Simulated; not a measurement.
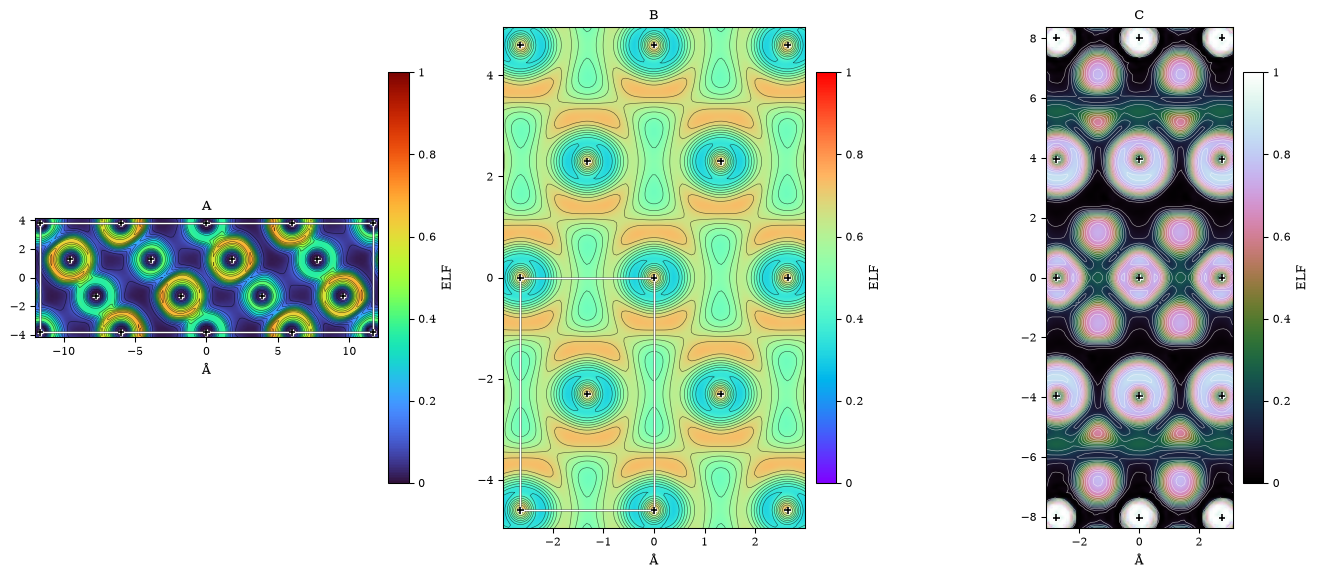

The ELF of 3 systems, each on a plane through atoms (crosses mark nuclei in the plane).

These are results of Kohn-Sham DFT of a periodic cell, HSE06 form with a typed share of exact exchange, built-in PAW, not measurements.

System 1: LiMoO2, the (100) plane of the conventional cell. Space group R-3m; a cell that goes back to a database of computed crystals (as listed there, or changed since), not necessarily the ambient phase; not relaxed (largest force 0.5 eV/Å); computed pressure about −5 GPa in this cell.

System 2: TlSbTe2, the (110) plane of the conventional cell. Space group R-3m; not relaxed (largest force 0.6 eV/Å).

```yaml
crystal:
  lattice:
    - [4.42500, 0.00000, 0.00000]
    - [-2.21250, 3.83216, 0.00000]
    - [0.00000, 0.00000, 23.30300]
  atoms:
    - { symbol: Tl, position: [0.00000, 0.00000, 0.00000] }
    - { symbol: Tl, position: [0.66667, 0.33333, 0.33333] }
    - { symbol: Tl, position: [0.33333, 0.66667, 0.66667] }
    - { symbol: Te, position: [0.66667, 0.33333, 0.09033] }
    - { symbol: Te, position: [0.33333, 0.66667, 0.42367] }
    - { symbol: Te, position: [0.00000, 0.00000, 0.75700] }
    - { symbol: Te, position: [0.00000, 0.00000, 0.24300] }
    - { symbol: Te, position: [0.66667, 0.33333, 0.57633] }
    - { symbol: Te, position: [0.33333, 0.66667, 0.90967] }
    - { symbol: Sb, position: [0.33333, 0.66667, 0.16667] }
    - { symbol: Sb, position: [0.00000, 0.00000, 0.50000] }
    - { symbol: Sb, position: [0.66667, 0.33333, 0.83333] }
```

System 3: Si, the (11̄0) plane of the conventional cell. Space group I4/mmm; a cell that goes back to a database of computed crystals (as listed there, or changed since), not necessarily the ambient phase.

```
Si
1.0
     3.25383    0.00000    0.00000
     0.00000    3.25383    0.00000
     0.00000    0.00000    2.64066
Si
2
Cartesian
  0.0000 0.0000 0.0000
  1.6269 1.6269 1.3203
```

> Which map belongs to which system?

Panel A is system 2, TlSbTe2: the plane holds Tl, Te and Sb. Sb–Te (3.11 Å): the ELF peaks at about 0.65 in the valence shell of Te, 1.3 Å from its nucleus, and is about 0.55 at the midpoint. Panel B is system 3, Si: the plane holds Si. Si–Si (2.64 Å): the ELF peaks at about 0.60 between the atoms. Panel C is system 1, LiMoO2: the plane holds Mo, O and Li. Mo–Mo (2.77 Å): the ELF is about 0.25 at the midpoint; no shared electron pair shows on this line.

Run times: 3 timed runs behind this took 4.9 to 91 s of wall time each, on 2 threads of AMD EPYC 7R13 (Zen 3) or Intel Xeon Platinum 8259CL (Skylake/Cascade Lake). Launch command: `dft run input.yaml --threads 2 --pin off --max-ram 5632MiB --backend cpu --events-out ev --progress --plain --runs-dir out`. The hosts were shared, and the program was a development build.
